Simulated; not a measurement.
System: CdF₂, space group Fm-3m (No. 225).

Input of the run:
```
crystal:
  lattice:
    - [0.0, 2.7188128301, 2.7188128301]
    - [2.7188128301, 0.0, 2.7188128301]
    - [2.7188128301, 2.7188128301, 0.0]
  atoms:
    - { symbol: Cd, position: [0.0, 0.0, 0.0] }
    - { symbol: F, position: [0.25, 0.25, 0.25] }
    - { symbol: F, position: [0.75, 0.75, 0.75] }
basis:
  ecutwfc: 420
kpoints:
  mp_grid: { grid: [8, 8, 8] }
hamiltonian:
  xc: pbesol
scf:
  occupations: { method: fixed }
output:
  eigenvalues: true
phonons:
  method: dfpt
  dielectric: true
  rigid_motions: translations
  eigenvectors: true
```

Launched with:
```bash
dft run input.yaml --threads 1 --pin off --max-ram 1228MiB --backend cpu --events-out ev --progress --plain --runs-dir out
```

How it was computed, with an electronic-structure code: Born effective charges by linear response at the zone centre, in units of the proton charge, Cartesian axes of the given cell; plane waves with PAW datasets. Level: PBEsol, no spin polarisation.

wave cutoff 420 eV; k mesh 8×8×8; occupations fixed; pressure −3 GPa.

What does the calculation give for the mean Born effective charge of each atom? The cases: Cd; F 1; F 2.

The largest in size is that of Cd, 2.48 e, and the charges add up to 0.00 e. The charges are isotropic.

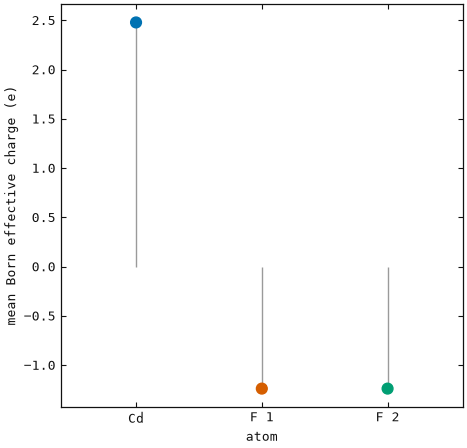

Cost: the PBEsol phonon run behind this took 79 s of wall time on one thread of Arm Neoverse N1, with a peak memory of 0.6 GiB. The host was shared, and the program was a development build.
